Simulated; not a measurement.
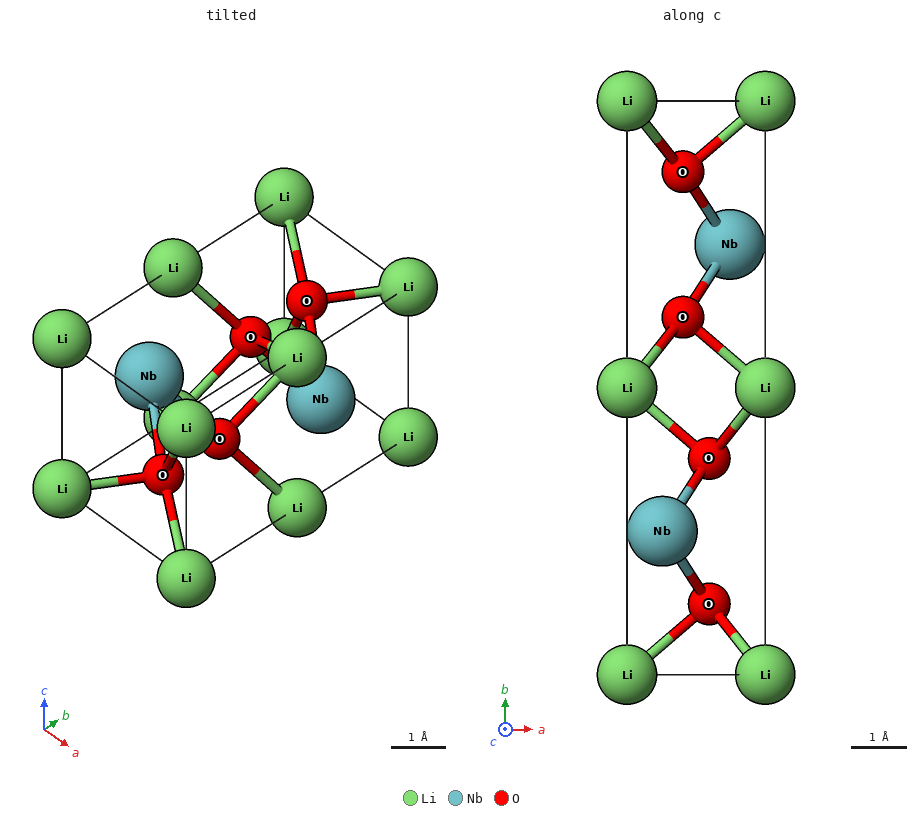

Ball-and-stick representation of a periodic structure, projected slightly off an axis and along the c axis. The parallelepiped is the conventional unit cell.

Lattice parameters: a = 2.903 Å, b = 10.435 Å, c = 2.903 Å, α = 90.00°, β = 120.00°, γ = 90.00°.

Connected in the drawing: Li–O up to 2.49 Å, Nb–Nb up to 3.02 Å, Nb–O up to 2.68 Å (cut-off distances).

The composition is LiNbO2.

Question: What space-group symmetry does the structure have?

Answer: P2_1/m (No. 11), with Li on 2a, Nb on 2e and O on 4f.

Question: What kind of network do the bonds form?

Answer: With all bonds counted the structure is a three-dimensional framework. Leaving out the bonds to Li, what remains is NbO2 layers parallel to (010).

Its origin is a structure as deposited in the Crystallography Open Database. The cell was then strained or its atoms displaced on purpose. A calculation with the program used it as input.

The r2SCAN single point behind this (8 atoms in its input) took 56 s of wall time on 2 threads of Intel Xeon Platinum 8259CL (Skylake/Cascade Lake), with a peak memory of 1 GiB. The host was shared, so the time is rough. The program was a development build.
